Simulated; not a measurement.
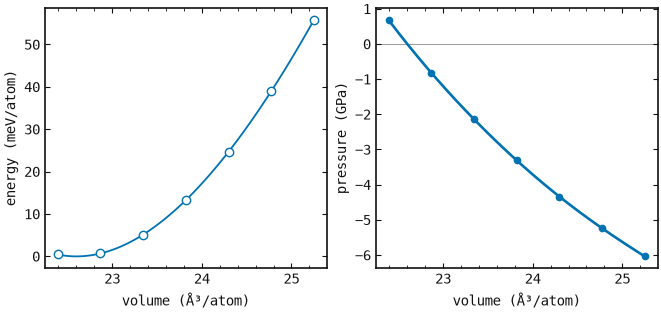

The plot gives the computed energy and pressure against volume for InAs, space group Fm-3m (No. 225).

Cell as given: a = 4.069 Å, b = 4.069 Å, c = 4.069 Å, α = 60.00°, β = 60.00°, γ = 60.00°; 2 atoms.

Computed with an electronic-structure code: plane-wave DFT, no spin polarisation; energies at scaled volumes of the given cell, shape and fractions fixed, counted from the fit's minimum, third-order Birch-Murnaghan fit. Level: PBEsol.

| setting | value |
| --- | --- |
| k mesh | 8×8×8 |
| occupations | Fermi–Dirac |
| smearing width | 0.05 eV |
| potentials | built-in PAW |
| wave cutoff | 420 eV |
| density cutoff | 1680 eV |

Q: Give the fitted equation-of-state parameters.

A: A third-order Birch–Murnaghan fit gives V0 = 22.60 Å³/atom, B0 = 71.5 GPa and B′ = 4.9.

Q: How does the pressure vary with volume?

A: It falls from 0.68 GPa at volume 22.39 Å³/atom to −6.04 GPa at 25.25 Å³/atom, and changes sign near 22.61 Å³/atom.

The PBEsol equation of state behind this (2 atoms in its input) needed 7.4 s of wall time on 2 threads of Arm Neoverse V1. The host was shared, and the program was a development build.
